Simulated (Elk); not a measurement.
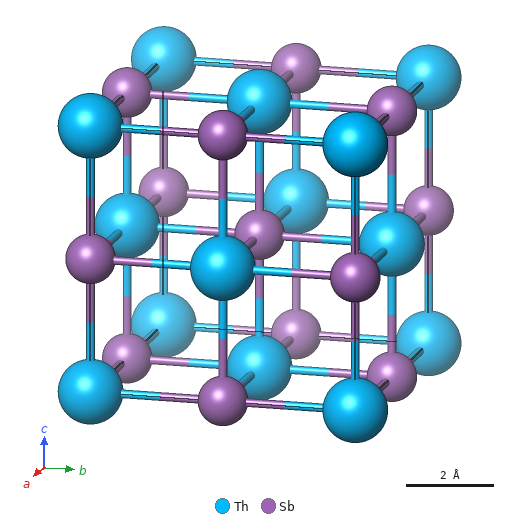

Crystal structure, ball-and-stick style, seen slightly off an axis. The lines enclose the conventional unit cell; boundary atoms appear with their images.

Treated as bonds: Sb–Th up to 3.98 Å (cut-off distances).

What composition does the cell have?

Answer. ThSb. The cell holds 4 Th, 4 Sb, counting shared atoms by their share.

Lattice type?

Answer. Face-centred cubic.

Name the space group.

Answer. Fm-3m (No. 225), with Th on 4a and Sb on 4b.

What is the name of this structure type?

Answer. Rock salt (NaCl type).

Origin of the cell: a structure as deposited in the Crystallography Open Database. Earlier steps of the study may have refined or changed the cell and positions. An electronic-structure calculation with Elk was run on it.

Timing: a run of the Elk calculation behind this (2 atoms in its input) needed 2.3 min of wall time on one thread of Arm Neoverse N1. The command was `OMP_NUM_THREADS=1 elk`. The host was shared with other jobs, which can slow a run.
